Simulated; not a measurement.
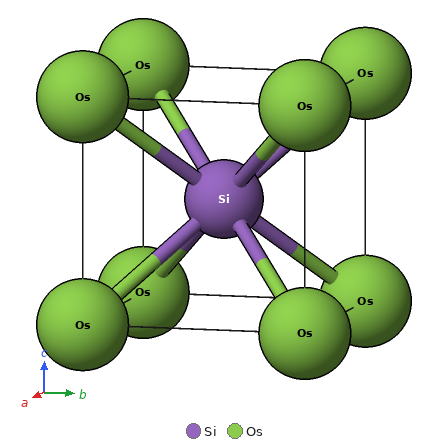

System: SiOs, space group Pm-3m (No. 221). The picture shows the cell.

Structure:
```
CELL_PARAMETERS angstrom
2.93564 0.00000 0.00000
0.00000 2.93564 0.00000
0.00000 0.00000 2.93564
ATOMIC_POSITIONS crystal
Si 0.50000 0.50000 0.50000
Os 0.00000 0.00000 0.00000
```

One of the inputs:
```
crystal:
  lattice:
    - [2.9356402372, 0.0, 0.0]
    - [0.0, 2.9356402372, 0.0]
    - [0.0, 0.0, 2.9356402372]
  atoms:
    - { symbol: Si, position: [0.5, 0.5, 0.5] }
    - { symbol: Os, position: [0.0, 0.0, 0.0] }
basis:
  ecutwfc: 500
kpoints:
  mp_grid: { grid: [14, 14, 14] }
hamiltonian:
  xc: r2scan
scf:
  occupations: { method: gaussian, width: 0.1 }
output:
  forces: true
  stress: true
  eigenvalues: true
```

Computed with an electronic-structure code: energy, stress and cell of a relaxed crystal along a series of strains, atoms and what the cell freedom names relaxed within the symmetry; stress is positive in compression; plane waves with PAW datasets, Γ-centred k mesh; energies extrapolated to zero smearing. Level: r2SCAN, no spin polarisation.

| setting | value |
| --- | --- |
| wave cutoff | 500 eV |
| k mesh | 14×14×14 |
| occupations | Gaussian |
| smearing width | 0.1 eV |
| strain kind | uniaxial along c |
| cell freedom | lengths a and b free, angles held |

Predict the energy change, stress zz and volume change against strain. The strain takes the values −6, −4, −2, 0, 2, 4, 6 %.

The energy rises on both sides of the starting structure, which is therefore the lowest of these points. The energy change is 92.15 meV/atom at strain −6 % and 66.70 meV/atom at 6 %; the lowest computed point is at strain 0 % (0.00 meV/atom), and no other minimum shows. The stress zz falls from 40.93 GPa at strain −6 % to −26.54 GPa at 6 %, and changes sign near 0 %. The volume change rises from −3.44 % at strain −6 % to 3.45 % at 6 %. The solid is metallic at every point.

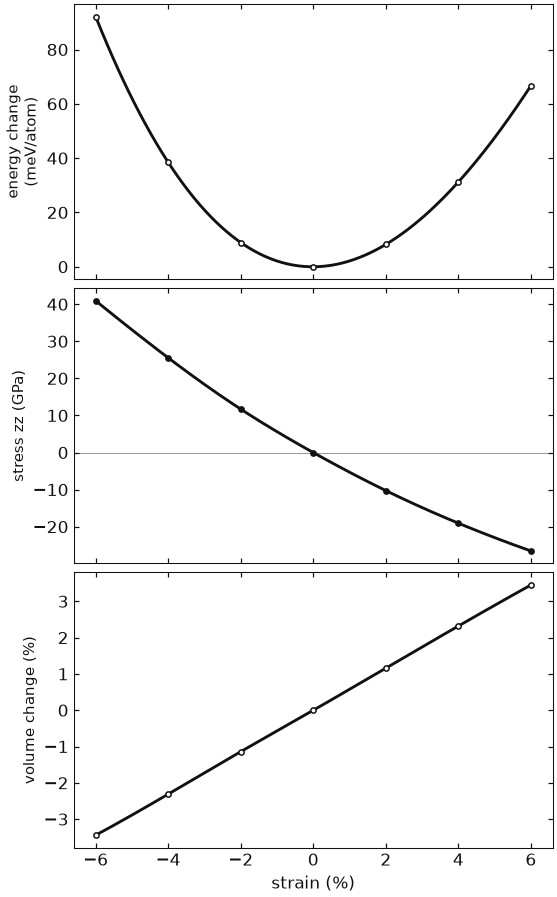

Wall times with 2 atoms in the input: r2SCAN single point, 6.6 s; r2SCAN cell relaxation (6 runs), 35 to 38 s each. They ran on one thread (processor not recorded). The times give a sense of scale, and aren't a controlled comparison. The program was a development build.
